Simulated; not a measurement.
**CuO: single-point calculation (part 2 of 2)**

Continued. System: CuO (C2/c, 4 atoms in the cell). Method: DFT PBE+U, scalar-relativistic, plane waves, PAW, Ueff = 5 eV on Cu atom 1 d; Ueff = 5 eV on Cu atom 2 d, spin-polarised; cutoff 420 eV, 7×7×4 k-mesh, Gaussian smearing of 0.05 eV, collinear spins. The structure derives from an entry of the Crystallography Open Database. It belongs to a series of runs on one base structure; here: from atoms, default search.

Geometry of the input (Å; fractional positions):
```
2.3418  -1.7113  0.0000
2.3418  1.7113  0.0000
-0.8500  0.0000  5.0579
Cu -0.0000  0.5000  0.0000
Cu 0.5000  0.0000  0.5000
O  0.5816  0.4184  0.2500
O  0.4184  0.5816  0.7500
```

**The program's output, continued**
```
SCF iter  53: F=—  HF=-14380.196326 eV  |F-HF|=—  |Δ(HF+E_count)|=   1.22e-3  Δρ=1.43e-3 (↑1.31e-3 ↓1.43e-3)  dr2=1.07e-4  dr2_m=6.42e-4  M=0.494 μB ∫|m|=0.512 μB  β_m=0.01  ethr=5.36e-8  ⟨swp⟩=2.5  Hψ=6760  notcnv=0  defer=229
SCF iter  54: F=—  HF=-14380.195202 eV  |F-HF|=—  |Δ(HF+E_count)|=   1.12e-3  Δρ=9.86e-4 (↑8.71e-4 ↓9.86e-4)  dr2=5.07e-5  dr2_m=2.98e-4  M=0.414 μB ∫|m|=0.429 μB  β_m=0.01  ethr=5.36e-8  ⟨swp⟩=2.4  Hψ=6797  notcnv=0  defer=229
SCF iter  55: F=—  HF=-14380.196647 eV  |F-HF|=—  |Δ(HF+E_count)|=   1.45e-3  Δρ=1.73e-3 (↑1.59e-3 ↓1.73e-3)  dr2=1.57e-4  dr2_m=9.42e-4  M=0.515 μB ∫|m|=0.533 μB  β_m=0.01  ethr=5.36e-8  ⟨swp⟩=2.5  Hψ=6842  notcnv=0  defer=229  recentre
SCF iter  56: F=—  HF=-14380.196511 eV  |F-HF|=—  |Δ(HF+E_count)|=   1.37e-4  Δρ=1.60e-3 (↑1.47e-3 ↓1.60e-3)  dr2=1.36e-4  dr2_m=8.02e-4  M=0.507 μB ∫|m|=0.525 μB  β_m=0.00  ethr=5.36e-8  ⟨swp⟩=1.0  Hψ=3844  notcnv=0  defer=229
SCF iter  57: F=—  HF=-14380.195534 eV  |F-HF|=—  |Δ(HF+E_count)|=   9.77e-4  Δρ=9.91e-4 (↑8.82e-4 ↓9.91e-4)  dr2=5.16e-5  dr2_m=3.04e-4  M=0.437 μB ∫|m|=0.453 μB  β_m=0.00  ethr=5.36e-8  ⟨swp⟩=2.1  Hψ=6650  notcnv=0  defer=229
SCF iter  58: F=—  HF=-14380.197483 eV  |F-HF|=—  |Δ(HF+E_count)|=   1.95e-3  Δρ=2.56e-3 (↑2.35e-3 ↓2.56e-3)  dr2=3.49e-4  dr2_m=2.05e-3  M=0.561 μB ∫|m|=0.580 μB  β_m=0.00  ethr=5.36e-8  ⟨swp⟩=2.3  Hψ=7046  notcnv=0  defer=229  recentre
SCF iter  59: F=—  HF=-14380.196509 eV  |F-HF|=—  |Δ(HF+E_count)|=   9.74e-4  Δρ=1.62e-3 (↑1.43e-3 ↓1.62e-3)  dr2=1.25e-4  dr2_m=7.98e-4  M=0.506 μB ∫|m|=0.524 μB  β_m=0.00  ethr=5.36e-8  ⟨swp⟩=2.0  Hψ=6335  notcnv=0  defer=229
SCF iter  60: F=—  HF=-14380.195178 eV  |F-HF|=—  |Δ(HF+E_count)|=   1.33e-3  Δρ=9.63e-4 (↑8.44e-4 ↓9.63e-4)  dr2=4.06e-5  dr2_m=2.85e-4  M=0.412 μB ∫|m|=0.428 μB  β_m=0.02  ethr=5.36e-8  ⟨swp⟩=2.5  Hψ=6908  notcnv=0  defer=229
SCF iter  61: F=—  HF=-14380.195963 eV  |F-HF|=—  |Δ(HF+E_count)|=   7.85e-4  Δρ=1.09e-3 (↑1.00e-3 ↓1.09e-3)  dr2=5.34e-5  dr2_m=3.81e-4  M=0.469 μB ∫|m|=0.486 μB  β_m=0.02  ethr=5.36e-8  ⟨swp⟩=2.0  Hψ=6991  notcnv=0  defer=229
SCF iter  62: F=—  HF=-14380.194835 eV  |F-HF|=—  |Δ(HF+E_count)|=   1.13e-3  Δρ=1.04e-3 (↑9.22e-4 ↓1.04e-3)  dr2=5.41e-5  dr2_m=3.31e-4  M=0.390 μB ∫|m|=0.405 μB  β_m=0.03  ethr=5.36e-8  ⟨swp⟩=2.5  Hψ=6893  notcnv=0  defer=229
SCF iter  63: F=—  HF=-14380.194036 eV  |F-HF|=—  |Δ(HF+E_count)|=   7.99e-4  Δρ=1.31e-3 (↑1.15e-3 ↓1.31e-3)  dr2=9.45e-5  dr2_m=5.20e-4  M=0.350 μB ∫|m|=0.362 μB  β_m=0.06  ethr=5.36e-8  ⟨swp⟩=2.0  Hψ=6721  notcnv=0  defer=229
SCF iter  64: F=—  HF=-14380.191352 eV  |F-HF|=—  |Δ(HF+E_count)|=   2.68e-3  Δρ=2.84e-3 (↑2.36e-3 ↓2.84e-3)  dr2=4.54e-4  dr2_m=2.38e-3  M=0.291 μB ∫|m|=0.298 μB  β_m=0.05  ethr=5.36e-8  ⟨swp⟩=2.6  Hψ=7467  notcnv=0  defer=229  recentre
SCF iter  65: F=—  HF=-14380.191421 eV  |F-HF|=—  |Δ(HF+E_count)|=   6.91e-5  Δρ=2.82e-3 (↑2.34e-3 ↓2.82e-3)  dr2=4.49e-4  dr2_m=2.35e-3  M=0.293 μB ∫|m|=0.300 μB  β_m=0.04  ethr=5.36e-8  ⟨swp⟩=1.0  Hψ=3945  notcnv=0  defer=229
SCF iter  66: F=—  HF=-14380.192051 eV  |F-HF|=—  |Δ(HF+E_count)|=   6.30e-4  Δρ=2.51e-3 (↑2.12e-3 ↓2.51e-3)  dr2=3.42e-4  dr2_m=1.89e-3  M=0.303 μB ∫|m|=0.311 μB  β_m=0.52  ethr=5.36e-8  ⟨swp⟩=2.0  Hψ=5515  notcnv=0  defer=229
SCF iter  67: F=—  HF=-14380.192818 eV  |F-HF|=—  |Δ(HF+E_count)|=   7.67e-4  Δρ=2.02e-3 (↑1.71e-3 ↓2.02e-3)  dr2=2.01e-4  dr2_m=1.23e-3  M=0.315 μB ∫|m|=0.324 μB  β_m=0.05  ethr=5.36e-8  ⟨swp⟩=2.0  Hψ=6064  notcnv=0  defer=229
SCF iter  68: F=—  HF=-14380.193404 eV  |F-HF|=—  |Δ(HF+E_count)|=   5.86e-4  Δρ=1.71e-3 (↑1.36e-3 ↓1.71e-3)  dr2=1.50e-4  dr2_m=8.29e-4  M=0.328 μB ∫|m|=0.338 μB  β_m=0.04  ethr=5.36e-8  ⟨swp⟩=2.0  Hψ=5994  notcnv=0  defer=229
SCF iter  69: F=—  HF=-14380.194441 eV  |F-HF|=—  |Δ(HF+E_count)|=   1.04e-3  Δρ=1.22e-3 (↑1.04e-3 ↓1.22e-3)  dr2=1.05e-4  dr2_m=4.47e-4  M=0.368 μB ∫|m|=0.381 μB  β_m=0.07  ethr=5.36e-8  ⟨swp⟩=2.0  Hψ=6702  notcnv=0  defer=229
SCF iter  70: F=—  HF=-14380.196137 eV  |F-HF|=—  |Δ(HF+E_count)|=   1.70e-3  Δρ=1.38e-3 (↑1.12e-3 ↓1.38e-3)  dr2=8.44e-5  dr2_m=5.58e-4  M=0.482 μB ∫|m|=0.499 μB  β_m=0.13  ethr=5.36e-8  ⟨swp⟩=3.2  Hψ=8107  notcnv=0  defer=229
SCF iter  71: F=—  HF=-14380.209557 eV  |F-HF|=—  |Δ(HF+E_count)|=   1.34e-2  Δρ=9.03e-3 (↑7.63e-3 ↓9.03e-3)  dr2=4.67e-3  dr2_m=2.42e-2  M=0.853 μB ∫|m|=0.871 μB  ethr=5.36e-8  ⟨swp⟩=5.2  Hψ=20391  notcnv=0
Mixer restart at iter 71: flushing history
iteration 71: the SCF's residuals had fallen too slowly under its mixing. It goes on by minimising its free energy, and can end on another state than longer mixing would; under `scf.algorithm: density_mixing` no SCF does so, but by `scf.convergence.dm_fallback`
SCF iter  72: F=—  HF=-14380.365114 eV  |F-HF|=—  |Δ(HF+E_count)|=   1.56e-1  Δρ=9.05e-3 (↑9.05e-3 ↓4.76e-3)  dr2=3.17e-2  dr2_m=4.89e-3  M=1.788 μB ∫|m|=1.837 μB  ethr=5.36e-8  ⟨swp⟩=4.2  Hψ=29504  notcnv=0
SCF iter  73: F=—  HF=-14380.366461 eV  |F-HF|=—  |Δ(HF+E_count)|=   1.35e-3  Δρ=1.14e-2 (↑5.38e-3 ↓1.14e-2)  dr2=1.39e-2  dr2_m=2.39e-2  M=1.937 μB ∫|m|=1.991 μB  ethr=5.36e-8  ⟨swp⟩=4.2  Hψ=20245  notcnv=0
SCF iter  74: F=—  HF=-14380.377864 eV  |F-HF|=—  |Δ(HF+E_count)|=   1.14e-2  Δρ=5.63e-4 (↑5.63e-4 ↓5.34e-4)  dr2=2.39e-5  dr2_m=1.01e-4  M=1.966 μB ∫|m|=2.035 μB  ethr=5.36e-8  ⟨swp⟩=4.2  Hψ=17974  notcnv=0
SCF iter  75: F=—  HF=-14380.377925 eV  |F-HF|=—  |Δ(HF+E_count)|=   6.18e-5  Δρ=1.97e-5 (↑1.97e-5 ↓1.22e-5)  dr2=7.92e-8  dr2_m=5.13e-8  M=1.970 μB ∫|m|=2.040 μB  ethr=2.00e-10  ⟨swp⟩=8.1  Hψ=28428  notcnv=0
SCF iter  76: F=-14380.377925 eV  HF=-14380.377925 eV  |F-HF|=1.84e-9  |Δ(HF+E_count)|=   2.89e-8  Δρ=2.19e-6 (↑1.10e-6 ↓2.19e-6)  dr2=9.82e-10  dr2_m=5.77e-10  M=1.970 μB ∫|m|=2.040 μB  ethr=1.58e-10  ⟨swp⟩=5.0  Hψ=22197  notcnv=0
SCF iter  77: F=-14380.377925 eV  HF=-14380.377925 eV  |F-HF|=1.84e-9  |Δ(HF+E_count)|=  1.82e-12  Δρ=2.19e-6 (↑1.10e-6 ↓2.19e-6)  dr2=9.82e-10  dr2_m=5.77e-10  M=1.970 μB ∫|m|=2.040 μB  ethr=1.96e-12  ⟨swp⟩=4.1  Hψ=22034  notcnv=0
SCF 1 converged in 77 iterations: F = -14380.377925 eV  dr2 = 9.82e-10
  greatest PAW one-centre occupation: 1.000 electrons in one spin orbital (limit 2), on the Cu atom at site 1 (counted from 0), in its partial waves of l = 0
```

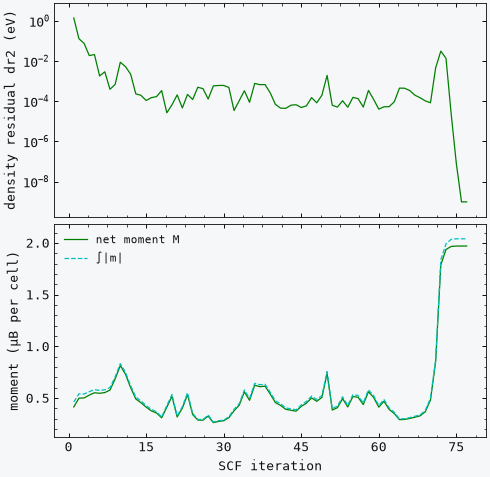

*Convergence of the self-consistent field: density residual dr2 and magnetic moment against the SCF iteration.*

The residual falls unevenly and jumps up by a factor of two or more 18 times on the way down. The net moment goes from 0.4 to 2.0 μB per cell.

```
SCF converged after 77 iterations
Magnetization: 1.9704 μB (25.9852 up, 24.0148 down)
Absolute magnetization: 2.0165 μB (∫|ρ↑−ρ↓|, with the PAW one-centre terms)
Spin contamination: 0.0040 ħ² per cell (⟨S²⟩ above its minimum at these occupations)
Per-site moments (μB) at R_I (Å): [(0.6311391058403494, 0.8046939874849356), (0.6311391058403496, 0.8046939874849356), (0.3227693926786482, 0.8046939874849356), (0.3227693926786483, 0.8046939874849356)]
Free energy (F): -14380.377925 eV
Harris-Foulkes:  -14380.377925 eV  (|F-HF|=1.84e-9)
Internal energy: -14380.377366 eV  (E = F + TS)
E sigma→0 (E₀):  -14380.377646 eV
Entropy (-TS):   -0.000560 eV (-0.140 meV/atom)
Fermi energy:    11.904254 eV
--- Per-component energies (eV) ---
  E_band       = -903.164862
  E_kinetic    = 943.302844
  E_local      = -9653.659471  (includes V_loc(G=0)·N_el)
  E_nonlocal   = 876.138880
  E_hartree    = 4177.879324
  E_xc         = -323.962283
  E_vxc        = -415.888706  (∫ρ·V_xc dr)
  E_hubbard    = 1.541047  (on-site DFT+U / exact-exchange correction)
  E_vhub       = -43.713457  (the Hubbard potential's part of the band-sum identity)
  E_paw        = -3637.294525  (= ΣΔE_a)
  E_vpaw       = -965.111861  (= ΣTr[D̂ρ^β])
  E_aug_tail   = 0.005663  (compensation charges beyond the density's cutoff)
  E_ewald      = -6764.328845
  E_smearing   = -0.000560  (= −TS)
  E_closure    = 0.000000  (closes the sum)
  Σ components = -14380.377925   (vs F -14380.377925, Δ=0.00e0)
--- Forces (eV/Å), atoms counted from 1 ---
  atom   1  Cu     0.00000000    -0.00000000     0.00000000
  atom   2  Cu     0.00000000     0.00000000     0.00000000
  atom   3  O      0.00000000     0.03224652     0.00000000
  atom   4  O      0.00000000    -0.03224652     0.00000000
  max |Σ_I F_I| component: 5.05e-29 eV/Å
--- Stress (GPa, compression-positive) ---
        8.062204       0.000000      -0.142217
        0.000000       8.673271       0.000000
       -0.142233       0.000000       9.478166
  P = ⅓ Tr σ = 8.7379 GPa (87.379 kbar)
--- Band table (eV; the first three rows and the last of 120) ---
  k-point 0 ↑: bands = ["-101.0427", "-101.0419", "-58.7776", "-58.7736", "-58.7128", "-58.7085", "-57.6945", "-57.6940", "-7.7672", "-6.3784", "3.2818", "4.3847", "4.7552", "6.1332", "6.3384", "6.4853", "6.7555", "6.9050", "7.0869", "7.2214", "8.3874", "9.1261", "9.1424", "9.5403", "11.2823", "11.8739", "13.5837", "18.2328", "20.2553", "25.5329", "27.8391", "28.5620"]
  k-point 1 ↑: bands = ["-101.0424", "-101.0418", "-58.7770", "-58.7742", "-58.7122", "-58.7092", "-57.6944", "-57.6941", "-7.5946", "-6.6209", "3.7959", "4.4824", "4.7588", "5.9072", "6.2533", "6.3605", "6.8138", "6.8391", "7.0208", "7.1535", "8.2809", "8.8254", "9.4053", "9.4964", "11.1864", "11.6378", "14.4490", "17.3513", "21.5250", "25.5598", "26.8666", "27.2166"]
  k-point 2 ↑: bands = ["-101.0419", "-101.0419", "-58.7755", "-58.7755", "-58.7108", "-58.7108", "-57.6943", "-57.6943", "-7.1414", "-7.1414", "4.6752", "4.6752", "4.9828", "4.9828", "6.1763", "6.1763", "6.8690", "6.8690", "7.0225", "7.0225", "8.2199", "8.2199", "9.7895", "9.7895", "11.1888", "11.1888", "15.9505", "15.9505", "23.8536", "23.8536", "26.4487", "26.4487"]
  k-point 59 ↓: bands = ["-100.1904", "-100.1904", "-57.6848", "-57.6848", "-57.6672", "-57.6672", "-57.3807", "-57.3807", "-5.6968", "-5.6968", "5.3348", "5.3348", "5.7809", "5.7809", "6.9379", "6.9379", "7.2958", "7.2958", "7.9785", "7.9785", "9.0566", "9.0566", "9.7681", "9.7681", "12.7509", "12.7509", "17.7268", "17.7268", "21.4375", "21.4375", "25.0120", "25.0120"]
Occupation matrices written to [file]
--- Löwdin populations: 4 sites ---
  site symbol       q [e]    m [muB]
     0     Cu     17.9302     0.5642
     1     Cu     17.9302     0.5642
     2      O      6.9539     0.4148
     3      O      6.9539     0.4148
  spilling = 0.004637 (of n_electrons = 50.000000)
--- Occupation matrices: 2 shells (run DFT+U table (all-electron-ortho-atomic); ε = 6.85e-3) ---
  Cu0 d_3D: site group Ci (-1)
  Cu0 d_3D up     Tr n = 4.9698  λ = 0.983 0.992 0.998 0.998 0.999  [xy 0.73 Ag(1.00) | 4× xz 0.24 Ag(1.00)]
  Cu0 d_3D dn     Tr n = 4.3893  λ = 0.424 0.978 0.995 0.996 0.996  [xz 0.61 Ag(1.00) | xy 0.71 Ag(1.00) | 3× z2 0.30 Ag(1.00)]
  Cu1 d_3D: site group Ci (-1)
  Cu1 d_3D up     Tr n = 4.9698  λ = 0.983 0.992 0.998 0.998 0.999  [xy 0.73 Ag(1.00) | 4× xz 0.24 Ag(1.00)]
  Cu1 d_3D dn     Tr n = 4.3893  λ = 0.424 0.978 0.995 0.996 0.996  [xz 0.61 Ag(1.00) | xy 0.71 Ag(1.00) | 3× z2 0.30 Ag(1.00)]
  Tr n, λ and their labels are of the run-group-symmetrised matrices; stabiliser: 4 of 8 elements of G0×{1,Θ} (closed), max defect 1.3e-15 at τ = 1.5e-3
```

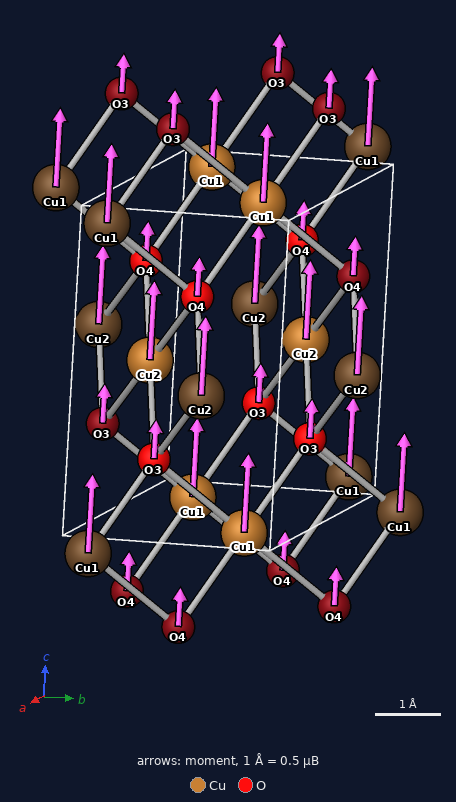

*Magnetic moments of the sites as pink arrows (ball-and-stick view of the cell 2 times as large as that of the calculation, set on its symmetry axes, seen slightly off an axis; neighbours outside the cell are drawn fainter; atoms are numbered from 1 in the order of the input); small moments hardly show. The run is collinear, so the axis drawn is arbitrary.*

Site moments: Cu1, Cu2 (0.63 μB); O3, O4 (0.32 μB). They are counted near the atoms and needn't add up to the moment of the cell.

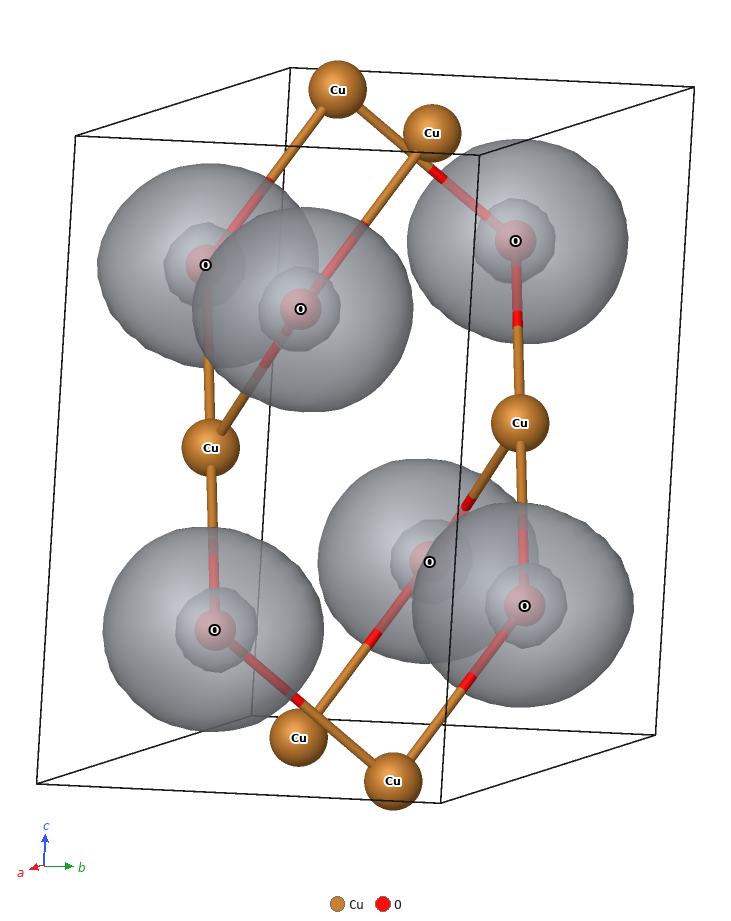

*Isosurface of the electron localisation function at 0.65 (grey), seen slightly off an axis. Core shells and regions of very low density are left out. Sticks mark near contacts. The outline is the cell set on symmetry axes.*

Profiles from the grid: Cu–O (1.95 Å): the ELF is about 0.20 at the midpoint; a polar contact without a shared pair, in a metal. The fields are those of the smooth PAW valence density.

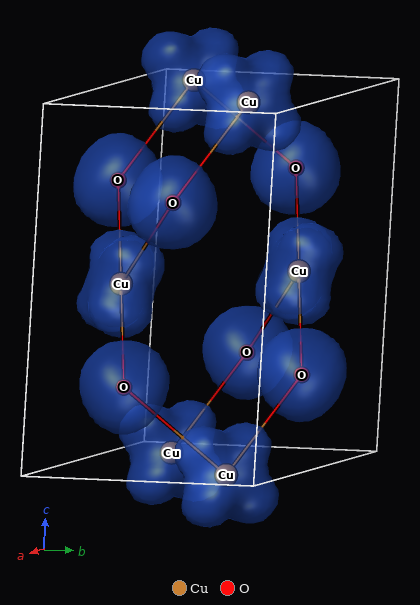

*Isosurfaces of the magnetisation density (up minus down) at +0.1 (blue) and −0.1 e/Å³ (red), seen slightly off an axis. Sticks mark near contacts. The outline is the cell set on symmetry axes.*

The cell of the calculation (4 atoms) carries 2.0 μB net. Only one sign reaches the isovalue.

**Key numbers**

```tsv
quantity	value
outcome	converged
space group (tolerance 0.01 Å)	C2/c (15)
electrons treated	50
free energy	−14380.3779 eV
Fermi energy	11.904 eV
gap on the k-point mesh	none (metallic)
net moment of the cell	1.97 μB
integrated absolute moment	2.02 μB
pressure	8.74 GPa
largest force (length of the vector)	0.032 eV/Å
wall time	59 s (CPU time 1.8 min)
peak memory	0.75 GiB
```

**Notes**

Warnings of the run: no lower state was ruled out. The cell is under a pressure of 8.7 GPa at this level, so it is not at its volume of zero pressure.

Hardware: 2 threads of Intel Xeon Platinum 8488C (Sapphire Rapids). The host was shared, and the program was a development build.
